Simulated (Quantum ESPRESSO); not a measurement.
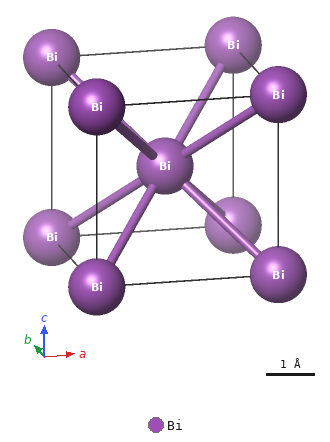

Figure 1. The structure as given in the input (ball-and-stick view of the cell 2 times as large as that of the calculation, set on its symmetry axes, seen slightly off an axis). An atom can appear more than once, as a periodic image. Near neighbours in the periodic cell (some may lie outside the picture): Bi has 8 Bi at 3.43 Å.

Electronic-structure run of Bi (part 1 of 2)

- system: Bi (Im-3m, 1 atom in the cell)
- method: Kohn-Sham DFT of a periodic cell, rPW86PBE with rVV10, SG15 PBE 1.2, no spin polarisation (Quantum ESPRESSO 7.5)

The structure derives from a Materials Project entry.

Input file
```
&CONTROL
  calculation = 'scf'
  prefix = 'pwscf'
  outdir = './tmp'
  pseudo_dir = './pseudo'
  tprnfor = .true.
  tstress = .true.
  disk_io = 'low'
/
&SYSTEM
  ibrav = 0
  A = 3.43193835
  nat = 1
  ntyp = 1
  ecutwfc = 66
  nbnd = 13
  input_dft = 'rvv10'
  occupations = 'smearing'
  smearing = 'fd'
  degauss = 0.00367493
/
&ELECTRONS
  conv_thr = 2d-10
  electron_maxstep = 120
  mixing_beta = 0.5
/
ATOMIC_SPECIES
Bi   208.9804 Bi_ONCV_PBE-1.2.upf
CELL_PARAMETERS alat
  -0.5773502697    0.5773502697    0.5773502697
   0.5773502697   -0.5773502697    0.5773502697
   0.5773502697    0.5773502697   -0.5773502697
ATOMIC_POSITIONS alat
Bi     0.0000000000    0.0000000000    0.0000000000
K_POINTS automatic
9 9 9 0 0 0
```

File pp_density.in
```
&INPUTPP
  prefix = 'pwscf'
  outdir = './tmp'
  filplot = 'density.dat'
  plot_num = 0
/
&PLOT
  nfile = 1
  filepp(1) = 'density.dat'
  iflag = 3
  output_format = 6
  fileout = 'density.cube'
/
```

File pp_potential.in
```
&INPUTPP
  prefix = 'pwscf'
  outdir = './tmp'
  filplot = 'potential.dat'
  plot_num = 11
/
&PLOT
  nfile = 1
  filepp(1) = 'potential.dat'
  iflag = 3
  output_format = 6
  fileout = 'potential.cube'
/
```

File pp_elf.in
```
&INPUTPP
  prefix = 'pwscf'
  outdir = './tmp'
  filplot = 'elf.dat'
  plot_num = 8
/
&PLOT
  nfile = 1
  filepp(1) = 'elf.dat'
  iflag = 3
  output_format = 6
  fileout = 'elf.cube'
/
```

File bands.in
```
&CONTROL
  calculation = 'bands'
  prefix = 'pwscf'
  outdir = './tmp'
  pseudo_dir = './pseudo'
  disk_io = 'low'
  verbosity = 'high'
/
&SYSTEM
  ibrav = 0
  A = 3.43193835
  nat = 1
  ntyp = 1
  ecutwfc = 66
  nbnd = 13
  input_dft = 'rvv10'
  occupations = 'smearing'
  smearing = 'fd'
  degauss = 0.00367493
/
&ELECTRONS
  conv_thr = 1d-08
  electron_maxstep = 120
  mixing_beta = 0.5
  diago_full_acc = .true.
  startingwfc = 'random'
/
ATOMIC_SPECIES
Bi   208.9804 Bi_ONCV_PBE-1.2.upf
CELL_PARAMETERS alat
  -0.5773502697    0.5773502697    0.5773502697
   0.5773502697   -0.5773502697    0.5773502697
   0.5773502697    0.5773502697   -0.5773502697
ATOMIC_POSITIONS alat
Bi     0.0000000000    0.0000000000    0.0000000000
K_POINTS crystal
60
 0.0000000000  0.0000000000  0.0000000000 1
 0.0416666667 -0.0416666667  0.0416666667 1
 0.0833333333 -0.0833333333  0.0833333333 1
 0.1250000000 -0.1250000000  0.1250000000 1
 0.1666666667 -0.1666666667  0.1666666667 1
 0.2083333333 -0.2083333333  0.2083333333 1
 0.2500000000 -0.2500000000  0.2500000000 1
 0.2916666667 -0.2916666667  0.2916666667 1
 0.3333333333 -0.3333333333  0.3333333333 1
 0.3750000000 -0.3750000000  0.3750000000 1
 0.4166666667 -0.4166666667  0.4166666667 1
 0.4583333333 -0.4583333333  0.4583333333 1
 0.5000000000 -0.5000000000  0.5000000000 1
 0.4375000000 -0.4375000000  0.5000000000 1
 0.3750000000 -0.3750000000  0.5000000000 1
 0.3125000000 -0.3125000000  0.5000000000 1
 0.2500000000 -0.2500000000  0.5000000000 1
 0.1875000000 -0.1875000000  0.5000000000 1
 0.1250000000 -0.1250000000  0.5000000000 1
 0.0625000000 -0.0625000000  0.5000000000 1
 0.0000000000  0.0000000000  0.5000000000 1
 0.0000000000  0.0000000000  0.4444444444 1
 0.0000000000  0.0000000000  0.3888888889 1
 0.0000000000  0.0000000000  0.3333333333 1
 0.0000000000  0.0000000000  0.2777777778 1
 0.0000000000  0.0000000000  0.2222222222 1
 0.0000000000  0.0000000000  0.1666666667 1
 0.0000000000  0.0000000000  0.1111111111 1
 0.0000000000  0.0000000000  0.0555555556 1
 0.0000000000  0.0000000000  0.0000000000 1
 0.0227272727  0.0227272727  0.0227272727 1
 0.0454545455  0.0454545455  0.0454545455 1
 0.0681818182  0.0681818182  0.0681818182 1
 0.0909090909  0.0909090909  0.0909090909 1
 0.1136363636  0.1136363636  0.1136363636 1
 0.1363636364  0.1363636364  0.1363636364 1
 0.1590909091  0.1590909091  0.1590909091 1
 0.1818181818  0.1818181818  0.1818181818 1
 0.2045454545  0.2045454545  0.2045454545 1
 0.2272727273  0.2272727273  0.2272727273 1
 0.2500000000  0.2500000000  0.2500000000 1
 0.2708333333  0.1875000000  0.2708333333 1
 0.2916666667  0.1250000000  0.2916666667 1
 0.3125000000  0.0625000000  0.3125000000 1
 0.3333333333  0.0000000000  0.3333333333 1
 0.3541666667 -0.0625000000  0.3541666667 1
 0.3750000000 -0.1250000000  0.3750000000 1
 0.3958333333 -0.1875000000  0.3958333333 1
 0.4166666667 -0.2500000000  0.4166666667 1
 0.4375000000 -0.3125000000  0.4375000000 1
 0.4583333333 -0.3750000000  0.4583333333 1
 0.4791666667 -0.4375000000  0.4791666667 1
 0.5000000000 -0.5000000000  0.5000000000 1
 0.2500000000  0.2500000000  0.2500000000 1
 0.2083333333  0.2083333333  0.2916666667 1
 0.1666666667  0.1666666667  0.3333333333 1
 0.1250000000  0.1250000000  0.3750000000 1
 0.0833333333  0.0833333333  0.4166666667 1
 0.0416666667  0.0416666667  0.4583333333 1
 0.0000000000  0.0000000000  0.5000000000 1
```

Command:
```bash
OMP_NUM_THREADS=1 pw.x -in pw.in > pw.out
OMP_NUM_THREADS=1 pp.x -in pp_density.in > pp_density.out
OMP_NUM_THREADS=1 pp.x -in pp_potential.in > pp_potential.out
OMP_NUM_THREADS=1 pp.x -in pp_elf.in > pp_elf.out
OMP_NUM_THREADS=1 pw.x -in bands.in > bands.out
```

The program's output
```
This program is part of the open-source Quantum ESPRESSO suite
     for quantum simulation of materials; please cite
         "P. Giannozzi et al., J. Phys.:Condens. Matter 21 395502 (2009);
         "P. Giannozzi et al., J. Phys.:Condens. Matter 29 465901 (2017);
         "P. Giannozzi et al., J. Chem. Phys. 152 154105 (2020);
          URL
     in publications or presentations arising from this work. More details at

     IMPORTANT: XC functional enforced from input :
     Exchange-correlation= RVV10
                           (   1   4  13   4  26   0   0)
     Any further DFT definition will be discarded
     Please, verify this is what you really want

     Message from routine setup:
     using ibrav=0 with symmetry is DISCOURAGED, use correct ibrav instead

     G-vector sticks info
     --------------------
     sticks:   dense  smooth     PW     G-vecs:    dense   smooth      PW
     Sum         841     841    261                15299    15299    2587

     Using Slab Decomposition

     bravais-lattice index     =            0
     lattice parameter (alat)  =       6.4854  a.u.
     unit-cell volume          =     209.9874 (a.u.)^3
     number of atoms/cell      =            1
     number of atomic types    =            1
     number of electrons       =        15.00
     number of Kohn-Sham states=           13
     kinetic-energy cutoff     =      66.0000  Ry
     charge density cutoff     =     264.0000  Ry
     scf convergence threshold =      2.0E-10
     mixing beta               =       0.5000
     number of iterations used =            8  plain     mixing
     Exchange-correlation= RVV10
                           (   1   4  13   4  26   0   0)

     celldm(1)=   6.485424  celldm(2)=   0.000000  celldm(3)=   0.000000
     celldm(4)=   0.000000  celldm(5)=   0.000000  celldm(6)=   0.000000

     crystal axes: (cart. coord. in units of alat)
               a(1) = (  -0.577350   0.577350   0.577350 )
               a(2) = (   0.577350  -0.577350   0.577350 )
               a(3) = (   0.577350   0.577350  -0.577350 )

     reciprocal axes: (cart. coord. in units 2 pi/alat)
               b(1) = ( -0.000000  0.866025  0.866025 )
               b(2) = (  0.866025 -0.000000  0.866025 )
               b(3) = (  0.866025  0.866025  0.000000 )

     PseudoPot. # 1 for Bi read from file:
     Bi_ONCV_PBE-1.2.upf
     Pseudo is Norm-conserving, Zval = 15.0
     Generated using ONCVPSP code by D. R. Hamann
     Using radial grid of  602 points,  8 beta functions with:
                l(1) =   0
                l(2) =   0
                l(3) =   1
                l(4) =   1
                l(5) =   2
                l(6) =   2
                l(7) =   3
                l(8) =   3

     atomic species   valence    mass     pseudopotential
     Bi               15.00   208.98040     Bi( 1.00)

     48 Sym. Ops., with inversion, found

   Cartesian axes

     site n.     atom                  positions (alat units)
         1        Bi     tau(   1) = (   0.0000000   0.0000000   0.0000000  )

     number of k points=    35  Fermi-Dirac smearing, width (Ry)=  0.0037
                       cart. coord. in units 2pi/alat
        k(    1) = (   0.0000000   0.0000000   0.0000000), wk =   0.0027435
        k(    2) = (   0.0962250   0.0962250   0.0000000), wk =   0.0329218
        k(    3) = (   0.1924501   0.1924501   0.0000000), wk =   0.0329218
        k(    4) = (   0.2886751   0.2886751   0.0000000), wk =   0.0329218
        k(    5) = (   0.3849002   0.3849002   0.0000000), wk =   0.0329218
        k(    6) = (   0.1924501   0.0962250   0.0962250), wk =   0.0658436
        k(    7) = (   0.2886751   0.1924501   0.0962250), wk =   0.1316872
        k(    8) = (   0.3849002   0.2886751   0.0962250), wk =   0.1316872
        k(    9) = (   0.4811252   0.3849002   0.0962250), wk =   0.0658436
        k(   10) = (   0.3849002   0.1924501   0.1924501), wk =   0.0658436
        k(   11) = (   0.4811252   0.2886751   0.1924501), wk =   0.1316872
        k(   12) = (   0.5773503   0.2886751   0.2886751), wk =   0.0219479
        k(   13) = (   0.1924501   0.1924501   0.1924501), wk =   0.0219479
        k(   14) = (   0.2886751   0.2886751   0.1924501), wk =   0.0658436
        k(   15) = (   0.3849002   0.3849002   0.1924501), wk =   0.0658436
        k(   16) = (  -0.0000000  -0.0000000   0.1924501), wk =   0.0164609
        k(   17) = (   0.3849002   0.2886751   0.2886751), wk =   0.0658436
        k(   18) = (   0.4811252   0.3849002   0.2886751), wk =   0.0658436
        k(   19) = (   0.0000000  -0.0962250   0.2886751), wk =   0.0658436
        k(   20) = (  -0.0000000  -0.1924501   0.3849002), wk =   0.0658436
        k(   21) = (   0.0962250  -0.0962250   0.3849002), wk =   0.0658436
        k(   22) = (   0.0000000  -0.2886751   0.4811252), wk =   0.0658436
        k(   23) = (   0.0962250  -0.1924501   0.4811252), wk =   0.1316872
        k(   24) = (  -0.7698004  -0.2886751  -0.2886751), wk =   0.0658436
        k(   25) = (  -0.6735753  -0.1924501  -0.2886751), wk =   0.0658436
        k(   26) = (   0.3849002   0.3849002   0.3849002), wk =   0.0219479
        k(   27) = (   0.0000000   0.0000000   0.3849002), wk =   0.0164609
        k(   28) = (  -0.0000000  -0.0962250   0.4811252), wk =   0.0658436
        k(   29) = (   0.0000000  -0.1924501   0.5773503), wk =   0.0658436
        k(   30) = (   0.0962250  -0.0962250   0.5773503), wk =   0.0658436
        k(   31) = (  -0.7698004  -0.1924501  -0.1924501), wk =   0.0658436
        k(   32) = (  -0.0000000  -0.0000000   0.5773503), wk =   0.0164609
        k(   33) = (   0.0000000  -0.0962250   0.6735753), wk =   0.0658436
        k(   34) = (  -0.7698004  -0.0962250  -0.0962250), wk =   0.0219479
        k(   35) = (   0.0000000   0.0000000   0.7698004), wk =   0.0164609

     Dense  grid:    15299 G-vectors     FFT dimensions: (  36,  36,  36)

     Initial potential from superposition of free atoms

     starting charge      14.9238, renormalised to      15.0000

Carrying out rVV10 run using the following parameters:
Nqs =      20    Nr_points =    1024   r_max =   100.000
b_value =  6.30000    beta =  0.00901
     q_mesh =  0.00010000  0.00030000  0.00058939  0.00100810
               0.00161396  0.00249058  0.00375900  0.00559430
               0.00824984  0.01209221  0.01765183  0.02569619
               0.03733578  0.05417739  0.07854596  0.11380545
               0.16482331  0.23864234  0.34545298  0.50000000

Gradients computed in Reciprocal space

     Starting wfcs are random

     Self-consistent Calculation

     iteration #  1     ecut=    66.00 Ry     beta= 0.50
     Davidson diagonalization with overlap
     ethr =  1.00E-02,  avg # of iterations =  7.5

     Threshold (ethr) on eigenvalues was too large:
     Diagonalizing with lowered threshold

     Davidson diagonalization with overlap
     ethr =  4.11E-05,  avg # of iterations =  5.2

     total energy              =    -136.03770829 Ry
     estimated scf accuracy    <       0.00392985 Ry

     iteration #  2     ecut=    66.00 Ry     beta= 0.50
     Davidson diagonalization with overlap
     ethr =  2.62E-05,  avg # of iterations =  2.0

     total energy              =    -136.03822032 Ry
     estimated scf accuracy    <       0.00028576 Ry

     iteration #  3     ecut=    66.00 Ry     beta= 0.50
     Davidson diagonalization with overlap
     ethr =  1.91E-06,  avg # of iterations =  4.3

     total energy              =    -136.03825873 Ry
     estimated scf accuracy    <       0.00003256 Ry

     iteration #  4     ecut=    66.00 Ry     beta= 0.50
     Davidson diagonalization with overlap
     ethr =  2.17E-07,  avg # of iterations =  1.9

     total energy              =    -136.03826086 Ry
     estimated scf accuracy    <       0.00000012 Ry

     iteration #  5     ecut=    66.00 Ry     beta= 0.50
     Davidson diagonalization with overlap
     ethr =  7.92E-10,  avg # of iterations =  2.1

     total energy              =    -136.03826093 Ry
     estimated scf accuracy    <       0.00000003 Ry

     iteration #  6     ecut=    66.00 Ry     beta= 0.50
     Davidson diagonalization with overlap
     ethr =  1.74E-10,  avg # of iterations =  2.0

     total energy              =    -136.03826093 Ry
     estimated scf accuracy    <          1.6E-09 Ry

     iteration #  7     ecut=    66.00 Ry     beta= 0.50
     Davidson diagonalization with overlap
     ethr =  1.06E-11,  avg # of iterations =  1.0

     total energy              =    -136.03826093 Ry
     estimated scf accuracy    <          9.7E-10 Ry

     iteration #  8     ecut=    66.00 Ry     beta= 0.50
     Davidson diagonalization with overlap
     ethr =  6.47E-12,  avg # of iterations =  2.0

     End of self-consistent calculation

          k = 0.0000 0.0000 0.0000 (  1865 PWs)   bands (ev):

   -10.5806 -10.5806 -10.5806 -10.4515 -10.4515  -0.9841  17.5574  17.5574
    17.5574  21.8426  23.1405  23.1405  23.1405

          k = 0.0962 0.0962 0.0000 (  1909 PWs)   bands (ev):

   -10.5852 -10.5728 -10.5567 -10.4568 -10.4524  -0.7609  15.6096  16.9344
    17.3658  21.4754  22.2139  22.8827  23.3525

          k = 0.1925 0.1925 0.0000 (  1910 PWs)   bands (ev):

   -10.5967 -10.5569 -10.4954 -10.4668 -10.4547  -0.1087  12.5273  15.7424
    16.8716  20.0302  21.2380  23.0261  24.5378

          k = 0.2887 0.2887 0.0000 (  1912 PWs)   bands (ev):

   -10.6098 -10.5507 -10.4675 -10.4572 -10.4247   0.8829   9.7231  14.7134
    16.3342  19.1257  20.5852  23.8265  25.3290

          k = 0.3849 0.3849 0.0000 (  1904 PWs)   bands (ev):

   -10.6183 -10.5548 -10.4605 -10.4588 -10.3779   1.8507   7.8125  14.1451
    16.0063  18.6944  20.2617  24.7949  26.0781

          k = 0.1925 0.0962 0.0962 (  1912 PWs)   bands (ev):

   -10.5854 -10.5688 -10.5135 -10.4649 -10.4541  -0.3227  13.5448  15.7959
    16.6996  21.2168  21.4125  23.1581  24.0669

          k = 0.2887 0.1925 0.0962 (  1915 PWs)   bands (ev):

   -10.5948 -10.5527 -10.4720 -10.4596 -10.4508   0.5068  10.9938  14.2744
    16.0308  20.3117  21.7003  22.9633  25.8752

          k = 0.3849 0.2887 0.0962 (  1904 PWs)   bands (ev):

   -10.6047 -10.5465 -10.4666 -10.4607 -10.4014   1.5383   8.7368  13.3230
    15.5338  19.7167  21.7248  23.5168  26.2483

          k = 0.4811 0.3849 0.0962 (  1900 PWs)   bands (ev):
```

Time and hardware: the Quantum ESPRESSO run behind this needed 52 s of wall time on one thread of Arm Neoverse V1. The host was shared, so the time is rough.
